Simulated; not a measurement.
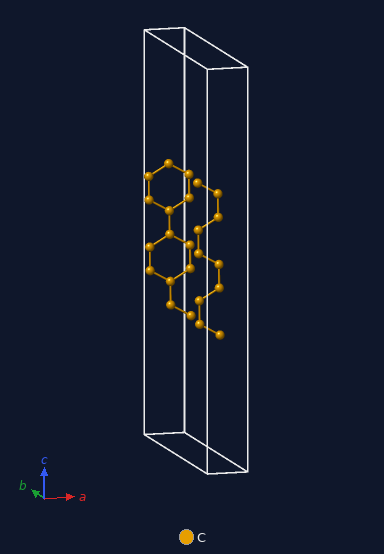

We look at a ball-and-stick model of the crystal slightly off an axis. The simulation cell is drawn as a box. Cell: a = 2.459 Å, b = 11.225 Å, c = 24.688 Å, α = 90.00°, β = 90.00°, γ = 96.29°.

Summary of the structure:

The element is carbon. The cell holds 20 atoms. With all contacts inside bonding distance counted, the coordination numbers are C 2 to 3 (mean 2.8). The bonds build C chains along [100].

Its origin is a structure based on an entry of the Crystallography Open Database, from which, or from its relaxed cell, a slab was cut. Earlier steps of the study, as a rule a relaxation of our own, may have changed the cell and positions, so they can lie some per cent off the listed ones. It went into a calculation with the program.

At this level of theory the run's own cell isn't at rest (forces up to 2.9 eV/Å), so its distances can differ from those at equilibrium, the more so the softer the solid.

Timing: the PBEsol single point behind this (20 atoms in its input) took 25 s (wall time) on 2 threads of AMD EPYC 9R45 (Zen 5), with a peak memory of 1.3 GiB. The host was shared, and the program was a development build.
